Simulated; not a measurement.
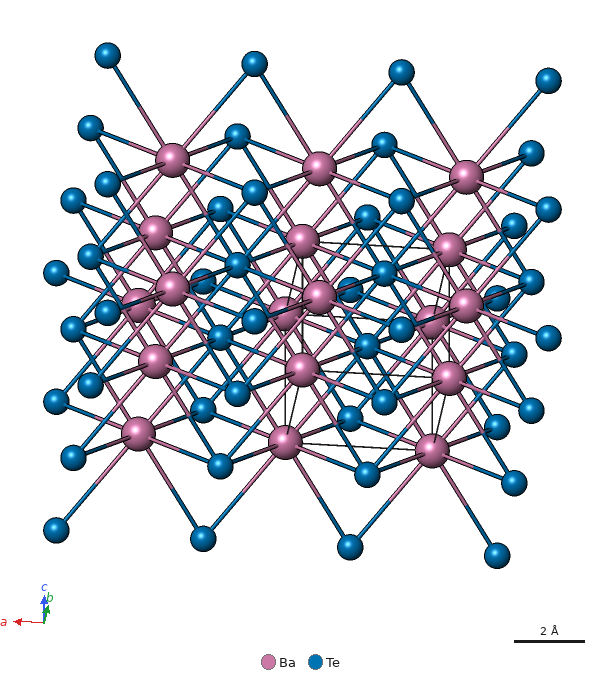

This is a symmetric starting cell of BaTe. A ball-and-stick model of the cell of the calculation, repeated 2 × 2 × 1 with one cell outlined, seen from a free direction.

These are results of DFT PBE, scalar-relativistic, plane waves, PAW, not measurements. (plane-wave cutoff 420 eV; k-point mesh 6 × 6 × 6; occupations gaussian; smearing width 0.02 eV; no spin polarisation)

The variant: All lengths are scaled by +1.9 % (volume +5.8 %), the atoms keeping their fractional coordinates. No relaxation follows. The starting cell wasn't computed here and needn't be at equilibrium, so the pressure needn't be due to the change alone.

Input
```yaml
crystal:
  lattice:
    - [4.3437512266, 0.0, 0.0]
    - [0.0, 4.3437512266, 0.0]
    - [0.0, 0.0, 4.3437512266]
  atoms:
    - { symbol: Ba, position: [0.0, 0.0, 0.0] }
    - { symbol: Te, position: [0.5, 0.5, 0.5] }
basis:
  ecutwfc: 420
kpoints:
  mp_grid: { grid: [6, 6, 6] }
hamiltonian:
  xc: pbe
scf:
  occupations: { method: gaussian, width: 0.02 }
output:
  forces: true
  stress: true
  eigenvalues: true
```

Launched with:
```bash
dft run input.yaml --threads 1 --pin off --max-ram 1331MiB --backend cpu --events-out ev --progress --plain --runs-dir out
```

**What does the calculation give for the changed structure?**

Near-neighbour distances before and after: Ba–Te 3.691 → 3.762 Å. The space group stays Pm-3m (No. 221). The pressure is −1.9 GPa (not all of it need come from the change, since the unchanged cell can be under pressure at this level too). All forces vanish by symmetry.

The changed structure in the same view:

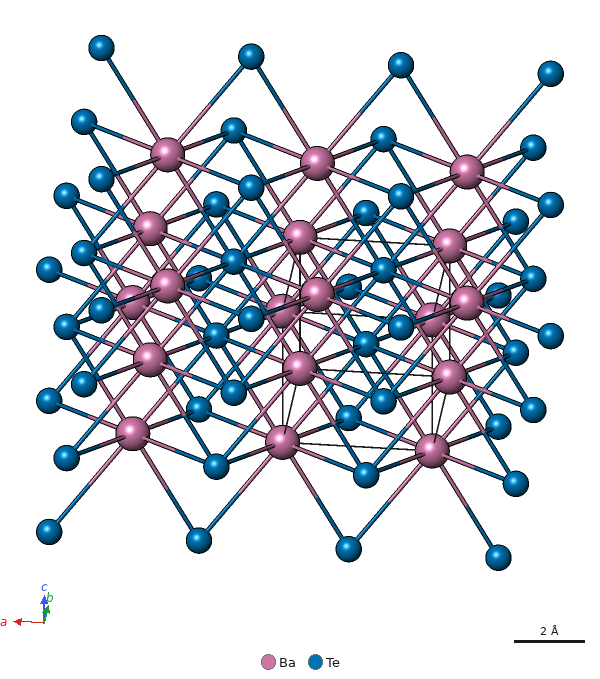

The PBE single point behind this (2 atoms in its input) needed 4.7 s of wall time on one thread (processor not recorded). The program was a development build.
